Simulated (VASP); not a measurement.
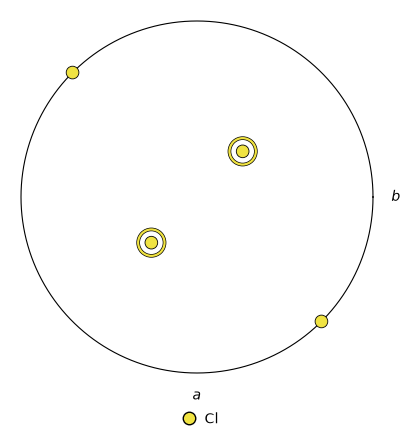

Directions from one calcium atom at (0, 0, 0) to its bonded neighbours, in stereographic projection down c (filled: above the plane of the page or in it, open: below). Crystal: CaCl₂, coordinates from a relaxation with VASP 6.6.1, VASP Kohn-Sham DFT of a periodic cell, PBE with D3, VASP PAW PBE potentials, recommended. Geometry calculated from the standardised cell; symmetry tolerance 0.002 Å.

Neighbours are counted up to 3.39 Å for Cl.

```
CELL_PARAMETERS angstrom
6.37372 0.00000 0.00000
0.00000 6.37372 0.00000
0.00000 0.00000 4.18909
ATOMIC_POSITIONS crystal
Ca 0.00000 0.00000 0.00000
Ca 0.50000 0.50000 0.50000
Cl 0.19698 0.80302 0.50000
Cl 0.30302 0.30302 0.00000
Cl 0.80302 0.19698 0.50000
Cl 0.69698 0.69698 0.00000
```

Question: How many neighbours are there, and at what angles?

Answer: 6: 2 Cl at 2.73 Å, 4 Cl at 2.75 Å. Angles between bonds: 81° (2×), 90° (8×), 99° (2×), 180° (3×).

Question: What is the site's symmetry in the crystal?

Answer: Point group mmm (D2h), order 8: three twofold axes, three mirror planes, an inversion centre. In No. 136, P4₂/mnm this is Wyckoff position 2a.

Timing: the PBE+D3 cell relaxation behind this (6 atoms in its input) took 7.2 min of wall time on one MPI rank of Intel Xeon Platinum 8559C (Emerald Rapids). Command: `mpirun -np 1 vasp_std > vasp.out`. The host was shared, so the time is rough.
